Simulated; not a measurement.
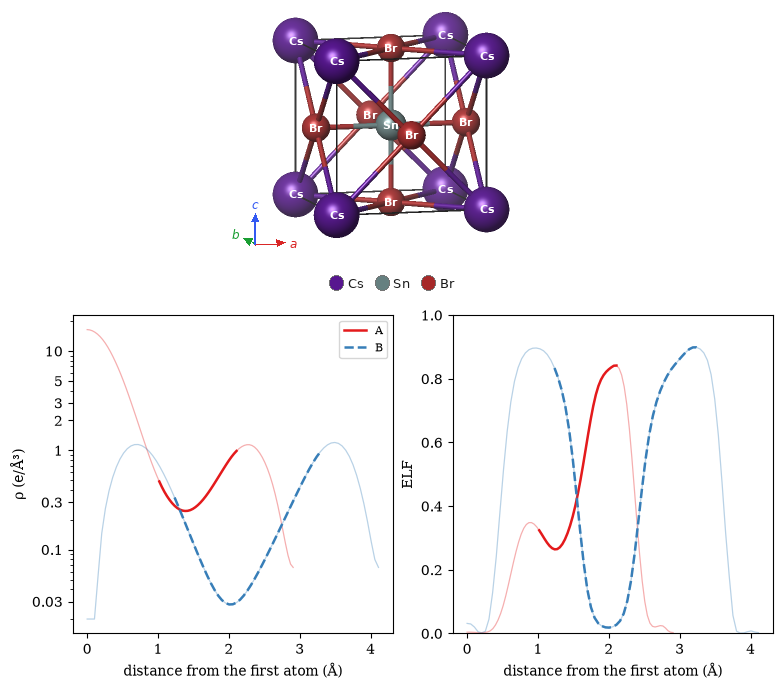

*CsSnBr3. Valence charge density (pseudo) and ELF along straight lines between neighbouring atoms. Thin, pale parts lie inside the atomic spheres. The structure is drawn too.*

Space group Pm-3m; a cell that goes back to a database of computed crystals (as listed there, or changed since), not necessarily the ambient phase.

Theory: DFT PBE+D3(BJ), scalar-relativistic, plane waves, PAW.

In a PAW calculation such maps are meaningful between the atoms, not at the nuclei.

Input

```
crystal:
  lattice:
    - [5.8952858325, 0.0, 0.0]
    - [0.0, 5.8952858325, 0.0]
    - [0.0, 0.0, 5.8952858325]
  atoms:
    - { symbol: Cs, position: [0.0, 0.0, 0.0] }
    - { symbol: Sn, position: [0.5, 0.5, 0.5] }
    - { symbol: Br, position: [0.5, 0.0, 0.5] }
    - { symbol: Br, position: [0.5, 0.5, 0.0] }
    - { symbol: Br, position: [0.0, 0.5, 0.5] }
basis:
  ecutwfc: 420
kpoints:
  mp_grid: { grid: [6, 6, 6] }
hamiltonian:
  xc: pbe
  dispersion: d3bj
scf:
  occupations: { method: gaussian, width: 0.02 }
output:
  forces: true
  stress: true
  eigenvalues: true
  write_density: true
  write_potential: true
  elf: true
  volumetric_format: npy
relax:
  adjacent_minimum: "off"
  f_tol: 0.005
  max_steps: 50
  cell: { stress_tol: 0.05 }
```

Command:

```sh
dft run input.yaml --threads 1 --pin off --max-ram 2560MiB --backend cpu --events-out ev --progress --plain --runs-dir out
```

Below, planes, directions and counts refer to the conventional cell (a = 5.81 Å, b = 5.81 Å, c = 5.81 Å, α = 90.00°, β = 90.00°, γ = 90.00°).

The fields are those of the relaxed geometry.

> Which curve belongs to which contact (Cs–Br and Sn–Br)? The first atom named is at distance zero.

Curve A: Sn–Br (2.91 Å): ρ at the midpoint is about 0.25 e/Å³; the ELF is about 0.35 at the midpoint. Curve B: Cs–Br (4.11 Å): ρ is about 0.03 e/Å³ halfway; the ELF is about 0 at the midpoint (a largely ionic contact).

Run time: the PBE+D3(BJ) cell relaxation behind this (5 atoms in its input) took 8.1 s on one thread of AMD EPYC 9R45 (Zen 5), with a peak memory of 0.54 GiB. The host was shared with other jobs. The program was a development build.
